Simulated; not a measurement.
Read the following structure.

```
Sn O
1.0
     4.76049    0.00000    0.00000
     0.00000    4.83809    0.00000
     0.00000    0.00000    3.20016
Sn O
2 4
Cartesian
  0.0000 0.0000 0.0000
  2.3802 2.4190 1.6001
  1.4491 1.4898 0.0000
  0.9311 3.9088 1.6001
  3.3114 3.3483 0.0000
  3.8294 0.9293 1.6001
```

### Summarise the structure in words.

The solid is SnO2. Strictly the space group is Pnnm (No. 58, within 0.01 Å). It is a distorted form of a primitive tetragonal structure, space group P4_2/mnm (No. 136) within 0.25 Å: rutile. The cell has 6 atoms, namely 2 Sn, 4 O. The coordination shell of Sn holds six O in a distorted octahedral arrangement at 2.07 to 2.08 Å. Each O has three Sn at 2.07 to 2.08 Å. The bonds build a three-dimensional framework.

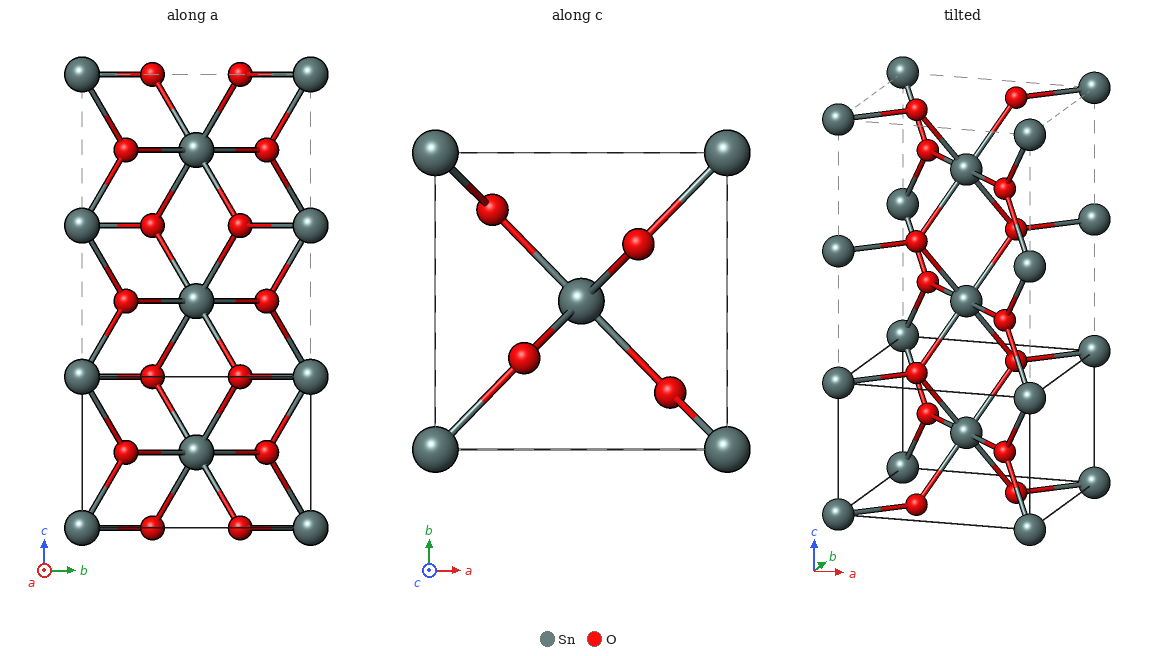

This ball-and-stick model is shown along the a axis, along the c axis and slightly off an axis. One unit cell is drawn solid; the view covers 1×1×3 cells. Colours: tin teal, oxygen red.

The structure was taken from a structure as deposited in the Crystallography Open Database. The cell was then strained or its atoms displaced on purpose. An electronic-structure calculation with the program was run on it.

The r2SCAN single point behind this (6 atoms in its input) needed 11 s (wall time) on 4 threads of Intel Xeon Platinum 8259CL (Skylake/Cascade Lake), with a peak memory of 0.68 GiB. Command: `dft run input.yaml --threads 4 --pin off --max-ram 4608MiB --backend cpu --events-out ev --progress --plain --runs-dir out`. The host was shared, so the time is rough. The program was a development build.
